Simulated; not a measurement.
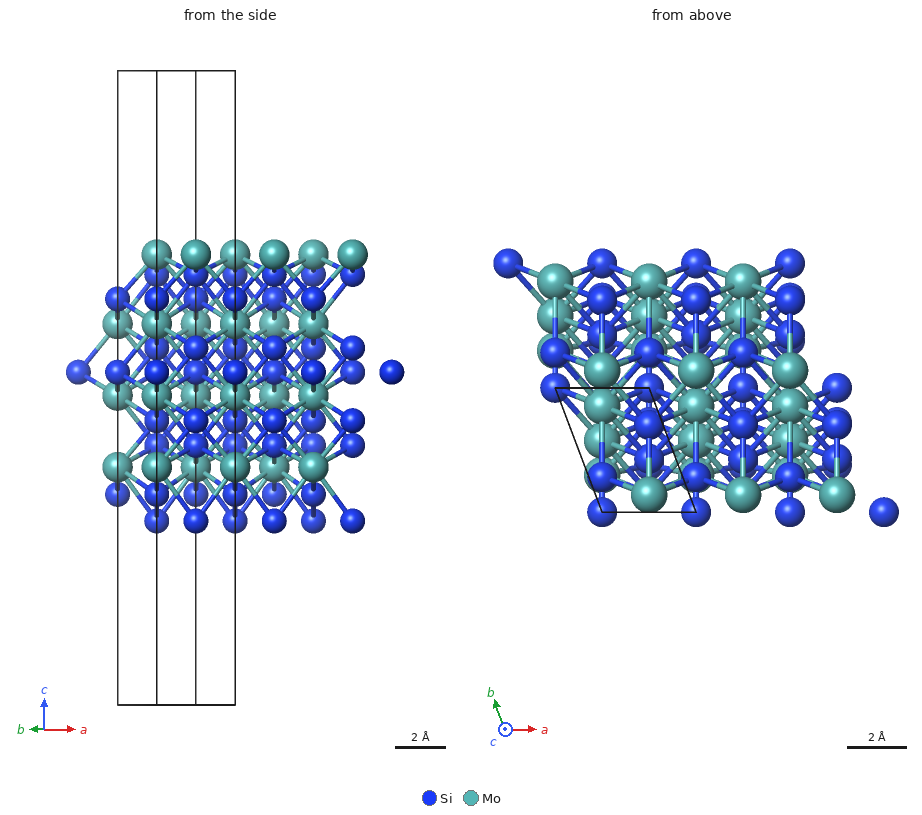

A ball-and-stick picture of a periodic slab, seen from the side and from above. The surface normal points up in side views; the box is the simulation cell. 3×2 cells are drawn in the plane, with atoms at the edges repeated.

The cell holds 8 Si, 4 Mo. The slab was cut from bulk Si2Mo (I4/mmm).

Give the termination of both faces.

The top face ends in Mo, the bottom face in Si. The faces differ, so the slab can carry a dipole.

What is the thickness of the slab?

About 11 Å from the lowest to the highest atom, with about 15 Å of vacuum to the next image.

How are the atomic planes stacked?

Twelve planes: Mo / Si / Si / Mo / Si / Si / Mo / Si / Si / Mo / Si / Si.

Index the surface.

(1 0 1).

Run with an electronic-structure code, DFT PBEsol, scalar-relativistic, plane waves, PAW and these settings: plane-wave cutoff 420 eV, a 12×8×1 grid in reciprocal space, Gaussian smearing of 0.1 eV, no spin polarisation.

Predict the work functions of both surfaces.

3.58 eV at the top and 5.74 eV at the bottom.

The initial geometry was a structure based on an entry of the Crystallography Open Database, from which, or from its relaxed cell, a slab was cut. The atoms were relaxed in a fixed cell with DFT PBEsol, scalar-relativistic, plane waves, PAW.

Time and hardware: the PBEsol relaxation behind this (12 atoms in its input) took 17 min on one thread (processor not recorded). The program was a development build.
